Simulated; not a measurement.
## Electronic structure of Se in real space

```xyz
4
Lattice="2.7786 0.0000 0.0000 0.0000 8.9091 0.0000 0.0000 0.0000 4.7167" Properties=species:S:1:pos:R:3 pbc="T T T"
Se    0.0000    0.5049    3.5375
Se    1.3893    4.9594    3.5375
Se    0.0000    8.4042    1.1792
Se    1.3893    3.9497    1.1792
```

Space group Cmcm; a cell that goes back to a database of computed crystals (as listed there, or changed since), not necessarily the ambient phase.

Level of theory: DFT PBE, scalar-relativistic, plane waves, PAW.

Core electrons are frozen (PAW), and the valence fields are smoothed inside the atomic spheres.

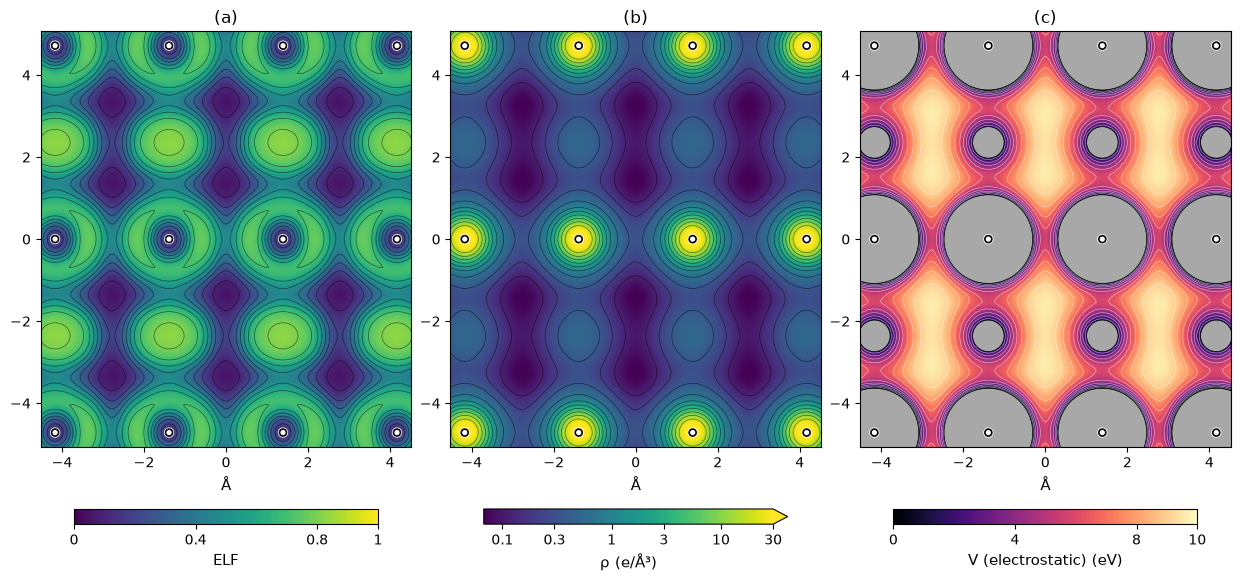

Figure 1. (a) electron localisation function; (b) valence electron density; (c) electrostatic potential energy of an electron on the (010) plane of the conventional cell. Circles mark the nuclei in the plane (Se). Grey discs cover the atomic cores in the potential map.

**What do the fields say about this system?**

- The plane passes through Se nuclei.
- Se–Se (2.78 Å): ρ at the midpoint is about 0.32 e/Å³; the ELF is about 0.45 at the midpoint.
- Between the atoms the lowest density in this plane is 0.07 e/Å³.
- Outside the cores the potential energy rises away from the atoms and is highest about 1.8 Å from the nearest atoms; its zero is arbitrary.

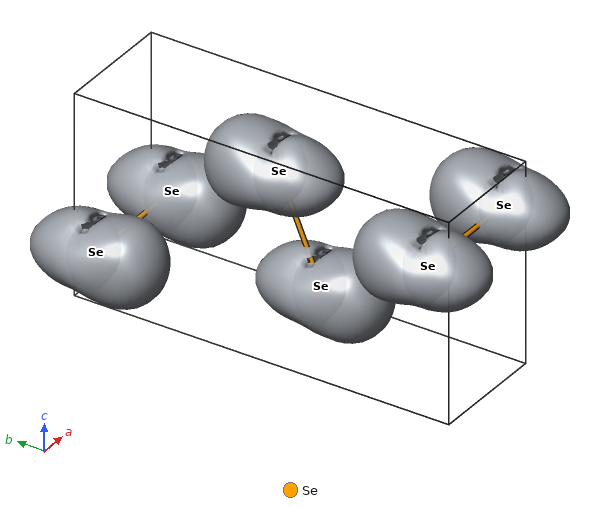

Figure 2. Isosurface of the ELF at 0.7 (grey), seen at an oblique angle. Only the valence region is drawn (cores and ρ < 0.01 e/Å³ removed). Sticks mark near contacts.

**Identify the bonds, lone pairs and shells in this picture.**

The ELF exceeds this value in four regions wrapped around Se (the valence shell of each), counted in one cell of 4 atoms. Regions shared between cells count once.


Se–Se (2.57 Å): the ELF peaks at about 0.75 between the atoms.

**Does the calculation give a band gap?**

It is gapless in this calculation (a metal or semimetal).

Time and hardware: the PBE cell relaxation behind this (2 atoms in its input) took 63 s of wall time on one thread of Arm Neoverse V1, with a peak memory of 0.67 GiB. Launch command: `dft run input.yaml --threads 1 --pin off --max-ram 2560MiB --backend cpu --events-out ev --progress --plain --runs-dir out`. The host was shared, and the program was a development build.
